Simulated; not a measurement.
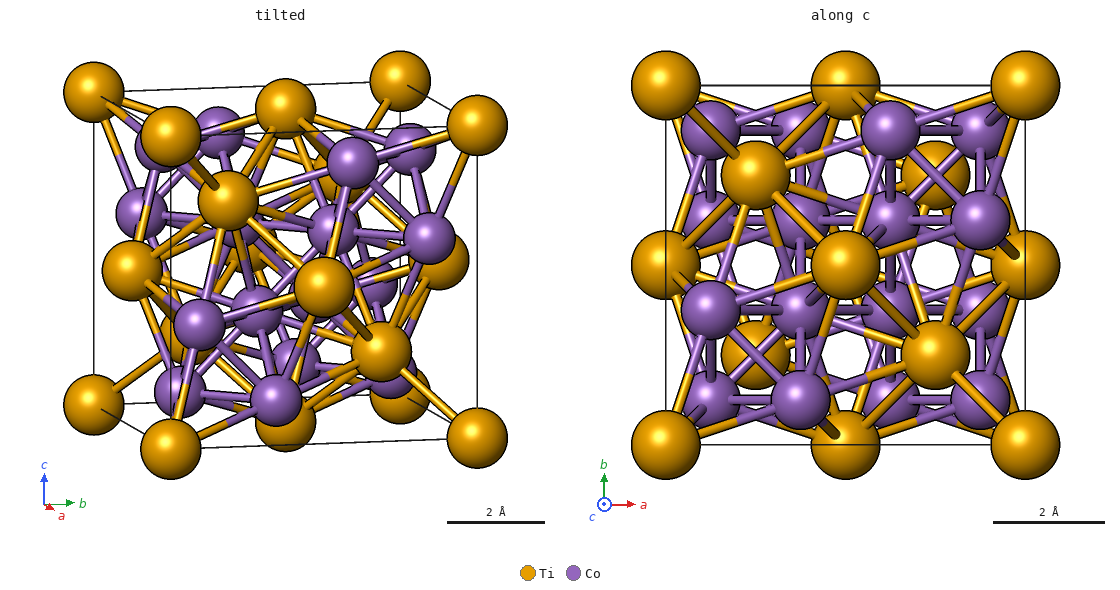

View slightly off an axis and along the c axis, drawn as a ball-and-stick model. One conventional unit cell is outlined, and atoms on its boundary appear in each equivalent place. Cell: a = 6.521 Å, b = 6.521 Å, c = 6.521 Å, α = 90.00°, β = 90.00°, γ = 90.00°.

Chemical formula TiCo$_{2}$. It is face-centred cubic, space group Fd-3m (No. 227). It belongs to the family called cubic Laves phase (C15, MgCu₂ type). Content of the cell: 8 Ti, 16 Co (Z = 8). The coordination shell of Ti holds twelve Co and four Ti (about 2.7 Å to Co, 2.8 Å to Ti). About every Co there are six Ti and six Co (about 2.7 Å to Ti, 2.3 Å to Co). The bonds build a three-dimensional framework.

The cell started as a structure based on an entry of the Crystallography Open Database. The cell was then strained or its atoms displaced on purpose. A calculation with the program used it as input.

At this level of theory the cell isn't at rest (compressed, at 13 GPa), so its distances can differ from those at equilibrium, the more so the softer the solid.

The PBE single point behind this (6 atoms in its input) took 6.2 min of wall time on one thread of Intel Xeon at 2.5 GHz (Skylake/Cascade Lake), with a peak memory of 0.71 GiB. The host was shared, and the program was a development build.
